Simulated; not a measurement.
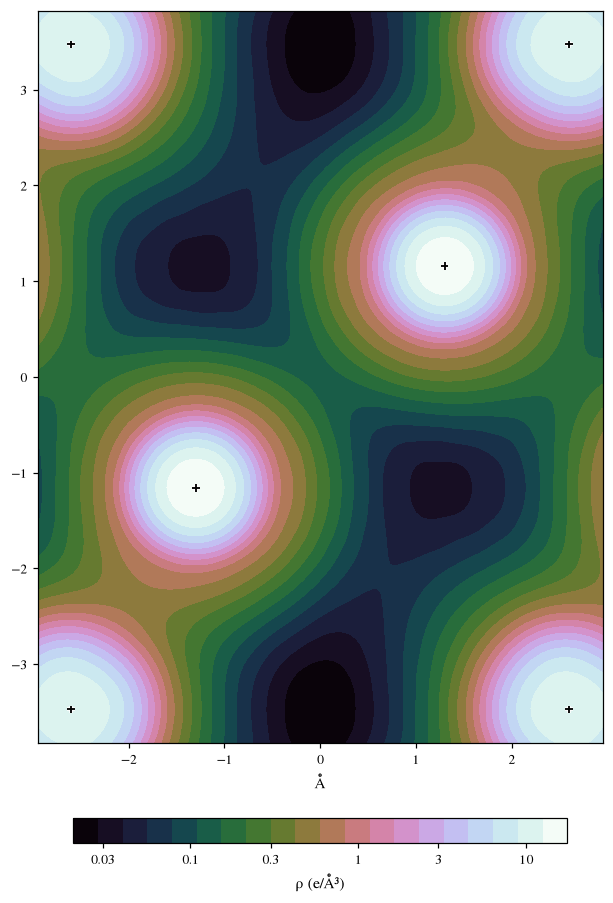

The valence charge density (pseudo) on a plane through atoms (crosses mark nuclei in the plane).

All numbers below come from Kohn-Sham DFT of a periodic cell, HSE06 form with a typed share of exact exchange, built-in PAW.

Candidates:
A. Te2Pt, a = 4.01 Å, b = 4.01 Å, c = 5.20 Å, α = 90.00°, β = 90.00°, γ = 120.00°. Space group P-3m1; not relaxed (largest force 0.5 eV/Å); computed pressure about 5 GPa in this cell.
B. MnSe, a = 5.47 Å, b = 5.47 Å, c = 5.47 Å, α = 90.00°, β = 90.00°, γ = 90.00°. Space group Fm-3m; a cell that goes back to a database of computed crystals (as listed there, or changed since), not necessarily the ambient phase; spin-polarised.

Which candidate gave the map?

Candidate A: Te2Pt on the (110) plane of the conventional cell, which holds Pt and Te. Te–Pt (2.66 Å): ρ at the midpoint is about 0.53 e/Å³.

Run times: two timed runs behind this (inputs of 2 to 3 atoms) took 28 s of wall time each, on 2 threads of Intel Xeon Platinum 8259CL (Skylake/Cascade Lake). The hosts were shared with other jobs. The program was a development build.
